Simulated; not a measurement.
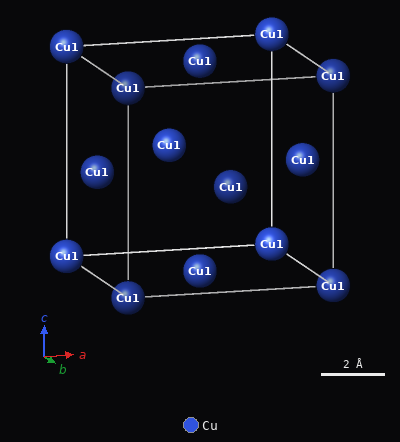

The structure as given in the input (ball-and-stick view of the cell 4 times as large as that of the calculation, set on its symmetry axes, seen at an oblique angle; atoms are numbered from 1 in the order of the input).

**Cu: a failed or faulty run and its cure**

System: Cu (Fm-3m, 1 atom in the cell).
Method of the first run: DFT, PBE, plane waves, PAW, no spin polarisation.

The structure derives from an entry of the Crystallography Open Database. Some settings of this run were made unusual or wrong on purpose. Text and figures count atoms from 1; the logs count them from 0 in places.

**Input, the first run**
```yaml
crystal:
  lattice:
    - [0.0, 3.40714402, 3.40714402]
    - [3.40714402, 0.0, 3.40714402]
    - [3.40714402, 3.40714402, 0.0]
  atoms:
    - { symbol: Cu, position: [0.0, 0.0, 0.0] }
basis:
  ecutwfc: 420
kpoints:
  mp_grid: { grid: [20, 20, 20] }
hamiltonian:
  xc: pbe
scf:
  occupations: { method: fermi_dirac, width: 0.15 }
  max_iter: 50
output:
  forces: true
  eigenvalues: true
  stress: true
```

Command:
```bash
dft run input.yaml --threads 1 --pin off --max-ram 3072MiB --backend cpu --events-out ev --progress --plain --runs-dir out
```

Hardware: 1 thread of AMD EPYC (Zen 3), 32 GiB of memory available, shared host.

**Output, shortened to warnings, some set-up lines, iterations and results (the first run)**
```
Basis set: ecut = 420 eV, 1471 PW (Γ), exchange–correlation on 72×72×72 points (8 copies of the dense FFT grid, shifted against one another)
Symmetry: 48 space group operations
k-points: 256 of 8000
Initial density: superposition of atomic densities (neutral atoms: chi_scale 0, normalization atom), corrected by the library's trained network
[...]
SCF iter   1: F=—  HF=-6621.946119 eV  |F-HF|=—  |Δ(HF+E_count)|=         —  Δρ=6.04e-3  dr2=2.31e-2  ethr=1.77e-3  ⟨swp⟩=4.7  Hψ=17569  notcnv=0
SCF iter   2: F=—  HF=-6621.957601 eV  |F-HF|=—  |Δ(HF+E_count)|=   1.15e-2  Δρ=1.35e-2  dr2=7.74e-2  ethr=1.22e-4  ⟨swp⟩=3.0  Hψ=9216  notcnv=0
SCF iter   3: F=—  HF=-6621.945770 eV  |F-HF|=—  |Δ(HF+E_count)|=   1.18e-2  Δρ=3.38e-3  dr2=6.55e-3  ethr=1.22e-4  ⟨swp⟩=2.0  Hψ=6911  notcnv=0
SCF iter   4: F=—  HF=-6621.944781 eV  |F-HF|=—  |Δ(HF+E_count)|=   9.89e-4  Δρ=2.96e-4  dr2=8.87e-5  ethr=3.45e-5  ⟨swp⟩=2.0  Hψ=5758  notcnv=0
SCF iter   5: F=—  HF=-6621.944860 eV  |F-HF|=—  |Δ(HF+E_count)|=   7.89e-5  Δρ=3.11e-4  dr2=6.68e-5  ethr=4.67e-7  ⟨swp⟩=2.6  Hψ=5099  notcnv=0
SCF iter   6: F=—  HF=-6621.944854 eV  |F-HF|=—  |Δ(HF+E_count)|=   5.47e-6  Δρ=4.90e-5  dr2=1.52e-6  ethr=3.51e-7  ⟨swp⟩=2.1  Hψ=4970  notcnv=0
SCF iter   7: F=-6621.944854 eV  HF=-6621.944854 eV  |F-HF|=1.88e-8  |Δ(HF+E_count)|=   9.28e-8  Δρ=6.21e-6  dr2=2.28e-8  ethr=5.26e-10  ⟨swp⟩=2.9  Hψ=12586  notcnv=0
SCF 1 converged in 7 iterations: F = -6621.944854 eV  dr2 = 2.28e-8
SCF converged after 7 iterations
Free energy (F): -6621.944854 eV
Harris-Foulkes:  -6621.944854 eV  (|F-HF|=1.88e-8)
Internal energy: -6621.797158 eV  (E = F + TS)
E sigma→0 (E₀):  -6621.871006 eV
Entropy (-TS):   -0.147697 eV (-147.697 meV/atom)
Fermi energy:    -1.339056 eV
--- Per-component energies (eV) ---
  E_band       = -662.715038
  E_kinetic    = 299.362301
  E_local      = -6857.490344  (includes V_loc(G=0)·N_el)
  E_nonlocal   = 411.183917
  E_hartree    = 3039.620302
  E_xc         = -83.333574
  E_vxc        = -106.949838  (∫ρ·V_xc dr)
  E_paw        = -1682.361597  (= ΣΔE_a)
  E_vpaw       = -488.078326  (= ΣTr[D̂ρ^β])
  E_aug_tail   = 0.000293  (compensation charges beyond the density's cutoff)
  E_ewald      = -1748.778455
  E_smearing   = -0.147697  (= −TS)
  E_closure    = -0.000000  (closes the sum)
  Σ components = -6621.944854   (vs F -6621.944854, Δ=0.00e0)
--- Forces (eV/Å), atoms counted from 1 ---
  atom   1  Cu    -0.00000000     0.00000000    -0.00000000
  max |Σ_I F_I| component: 9.45e-32 eV/Å
--- Stress (GPa, compression-positive) ---
       -1.461552      -0.000000       0.000000
        0.000000      -1.461552      -0.000000
        0.000000      -0.000000      -1.461552
  P = ⅓ Tr σ = -1.4616 GPa (-14.616 kbar)
```

> What should be changed in this input?

A setting was made wrong on purpose: a lattice typed in bohr (`crystal.lattice`). Numbers in bohr are read as ångström, so the cell is 1.89 times too large and the atoms hardly bond. The program still converged, but the numbers can't be taken as results for the intended system. Results for this metal are sensitive to the k-point mesh.

A run of the same system that converges differs from this input as follows (lines with − go, lines with + come):
```diff
-    - [0.0, 3.40714402, 3.40714402]
-    - [3.40714402, 0.0, 3.40714402]
-    - [3.40714402, 3.40714402, 0.0]
+    - [0.0, 1.8029829918, 1.8029829918]
+    - [1.8029829918, 0.0, 1.8029829918]
+    - [1.8029829918, 1.8029829918, 0.0]
-  max_iter: 50
```

**Output, shortened to warnings, some set-up lines, iterations and results (the second run)**
```
Basis set: ecut = 420 eV, 259 PW (Γ), exchange–correlation on 36×36×36 points (8 copies of the dense FFT grid, shifted against one another)
Symmetry: 48 space group operations
k-points: 256 of 8000
Initial density: superposition of atomic densities (neutral atoms: chi_scale 0, normalization atom), corrected by the library's trained network
[...]
SCF iter   1: F=—  HF=-6625.183665 eV  |F-HF|=—  |Δ(HF+E_count)|=         —  Δρ=7.11e-4  dr2=1.23e-5  ethr=1.77e-3  ⟨swp⟩=5.1  Hψ=17695  notcnv=0
SCF iter   2: F=—  HF=-6625.183793 eV  |F-HF|=—  |Δ(HF+E_count)|=   1.28e-4  Δρ=3.75e-4  dr2=3.83e-6  ethr=6.46e-8  ⟨swp⟩=3.1  Hψ=9316  notcnv=0
SCF iter   3: F=—  HF=-6625.183807 eV  |F-HF|=—  |Δ(HF+E_count)|=   1.42e-5  Δρ=1.20e-4  dr2=6.67e-7  ethr=2.01e-8  ⟨swp⟩=2.0  Hψ=5003  notcnv=0
SCF iter   4: F=-6625.183807 eV  HF=-6625.183807 eV  |F-HF|=2.73e-8  |Δ(HF+E_count)|=   1.72e-7  Δρ=1.81e-5  dr2=7.13e-9  ethr=3.51e-9  ⟨swp⟩=2.0  Hψ=5001  notcnv=0
SCF iter   5: F=-6625.183807 eV  HF=-6625.183807 eV  |F-HF|=9.83e-10  |Δ(HF+E_count)|=   3.21e-8  Δρ=2.39e-6  dr2=1.55e-10  ethr=3.75e-11  ⟨swp⟩=2.2  Hψ=5438  notcnv=0
SCF iter   6: F=-6625.183807 eV  HF=-6625.183807 eV  |F-HF|=0.00e0  |Δ(HF+E_count)|=  1.84e-10  Δρ=1.15e-7  dr2=6.90e-13  ethr=1.00e-12  ⟨swp⟩=1.2  Hψ=10858  notcnv=0
SCF 1 converged in 6 iterations: F = -6625.183807 eV  dr2 = 6.90e-13
SCF converged after 6 iterations
Free energy (F): -6625.183807 eV
Harris-Foulkes:  -6625.183807 eV  (|F-HF|=0.00e0)
Internal energy: -6625.161842 eV  (E = F + TS)
E sigma→0 (E₀):  -6625.172825 eV
Entropy (-TS):   -0.021965 eV (-21.965 meV/atom)
Fermi energy:    16.948718 eV
--- Per-component energies (eV) ---
  E_band       = -356.709541
  E_kinetic    = 300.041067
  E_local      = -4036.332254  (includes V_loc(G=0)·N_el)
  E_nonlocal   = 389.601356
  E_hartree    = 1778.545698
  E_xc         = -89.665611
  E_vxc        = -115.720096  (∫ρ·V_xc dr)
  E_paw        = -1662.640080  (= ΣΔE_a)
  E_vpaw       = -451.391353  (= ΣTr[D̂ρ^β])
  E_aug_tail   = 0.000275  (compensation charges beyond the density's cutoff)
  E_ewald      = -3304.712293
  E_smearing   = -0.021965  (= −TS)
  E_closure    = -0.000000  (closes the sum)
  Σ components = -6625.183807   (vs F -6625.183807, Δ=0.00e0)
--- Forces (eV/Å), atoms counted from 1 ---
  atom   1  Cu    -0.00000000     0.00000000     0.00000000
  max |Σ_I F_I| component: 1.07e-31 eV/Å
--- Stress (GPa, compression-positive) ---
        2.989597       0.000000       0.000000
        0.000000       2.989597       0.000000
        0.000000       0.000000       2.989597
  P = ⅓ Tr σ = 2.9896 GPa (29.896 kbar)
```

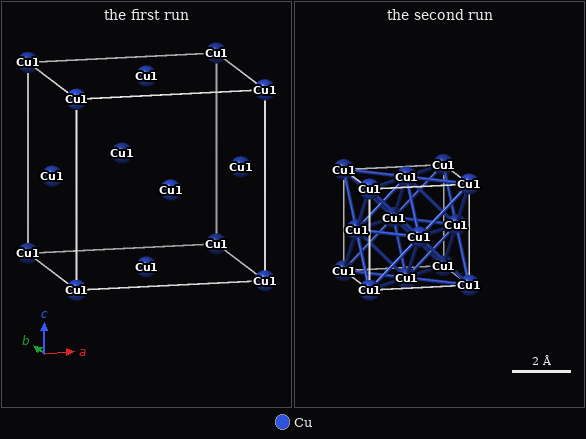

The two input geometries at one scale (ball-and-stick view of the cell 4 times as large as that of the calculation, set on its symmetry axes, seen slightly off an axis). No atom moves by more than 0.005 Å relative to the cell. The volume changes by −85.2 %, with a = b = c 6.814 → 3.606 Å (−47.1 %). Among the contacts that change: Cu1–Cu1 4.818 → 2.550 Å.

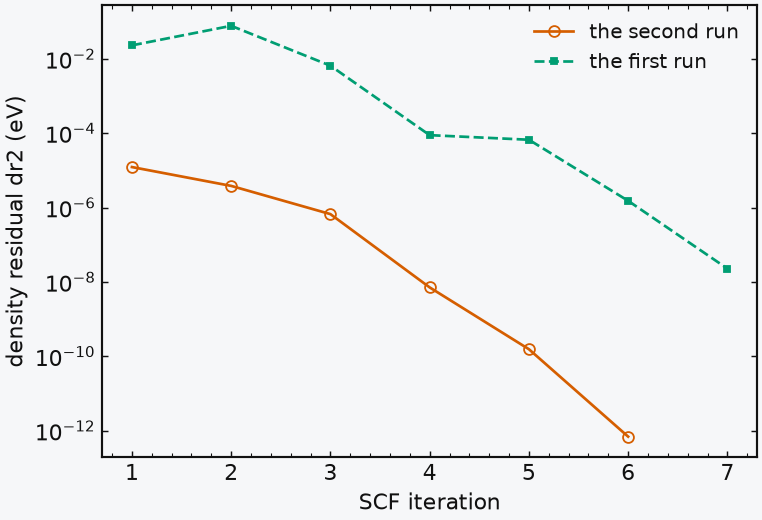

Convergence of the two runs: density residual dr2 against the SCF iteration. The second run takes 6 iterations in all, and the first run takes 7.

**The two runs side by side**

| quantity | the first run | the second run |
| --- | --- | --- |
| outcome | converged | converged |
| free energy per atom (eV) | −6621.9449 | −6625.1838 |
| energy per atom, smearing taken to zero (eV) | −6621.8710 | −6625.1728 |
| gap on the mesh (eV) | 0.00 | 0.00 |
| pressure (GPa) | −1.46 | 2.99 |
| volume per atom (Å³) | 79.10 | 11.72 |
| largest force (eV/Å) | 0.000 | 0.000 |
| SCF iterations | 7 | 6 |
| irreducible k-points | 256 | 256 |
| plane waves at Γ | 1471 | 259 |
| wall time (shared host) | 9.3 s | 2 s |

With the same functional and potentials, the second run lies 3239.0 meV per atom lower. The pressure goes from −1.46 to 2.99 GPa. The volume per atom goes from 79.10 to 11.72 Å³. The SCF takes 6 iterations against 7. The plane waves at Γ go from 1471 to 259. On the same kind of shared host the second run took about 0.22 times as long.

Notes on the second run: Results for this metal are sensitive to the k-point mesh.
